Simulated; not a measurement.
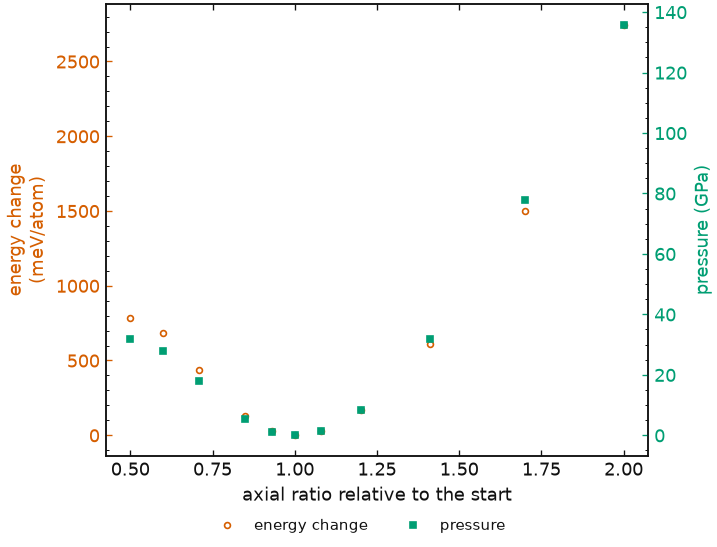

The plot gives the computed energy change and pressure against relative axial ratio for Ni₃Ge, space group Pm-3m (No. 221).

Starting cell:
```
CELL_PARAMETERS angstrom
3.57792 0.00000 0.00000
0.00000 3.57792 0.00000
0.00000 0.00000 3.57792
ATOMIC_POSITIONS crystal
Ni 0.50000 0.00000 0.50000
Ni 0.00000 0.50000 0.50000
Ni 0.50000 0.50000 0.00000
Ge 0.00000 0.00000 0.00000
```

Method: deformation of a crystal at fixed volume, lengths along the axis scaled against those across it, fractional coordinates fixed, by plane-wave density functional theory with PAW datasets, free energies less that of the undisturbed cell, pressure positive in compression; scalar-relativistic. Level: PBE, no spin polarisation.

```
       setting                                             value
   wave cutoff                                            420 eV
        k mesh                                          14×14×14
   occupations                                          Gaussian
smearing width                                           0.15 eV
       k shift                            (0, 0, 0) (mesh steps)
         start                                           relaxed
          path                                          trigonal
axis direction  (0.5774, 0.5774, 0.5774) (Cartesian unit vector)
```

Q: Where is the energy change lowest, and are there other minima?

A: The lowest computed point is at relative axial ratio 1.00 (0 meV/atom), in a single well.

Q: What does the pressure do across the range?

A: It goes from 32 GPa at relative axial ratio 0.50 to 136 GPa at 2.00, not monotonically, with a low of 0 GPa at 1.00.

Note: no spin polarisation, a magnetic state may lie lower.

The computed values:

```tsv
axial ratio relative to the start	energy change (meV/atom)	pressure (GPa)
0.50	786	32
0.60	684	28
0.71	439	18
0.85	126	5
0.93	26	1
1.00	0	0
1.08	30	1
1.20	170	8
1.41	612	32
1.70	1498	78
2.00	2746	136
```

Timing: 11 of the runs behind this (PBE single point; inputs of 4 atoms) needed 5 to 14 s of wall time each (median 11 s), on one thread of Intel Xeon 6975P-C (Granite Rapids). Launch command: `dft run input.yaml --threads 1 --pin off --max-ram 2560MiB --backend cpu --events-out ev --progress --plain --runs-dir out`. The hosts were shared, and the program was a development build.
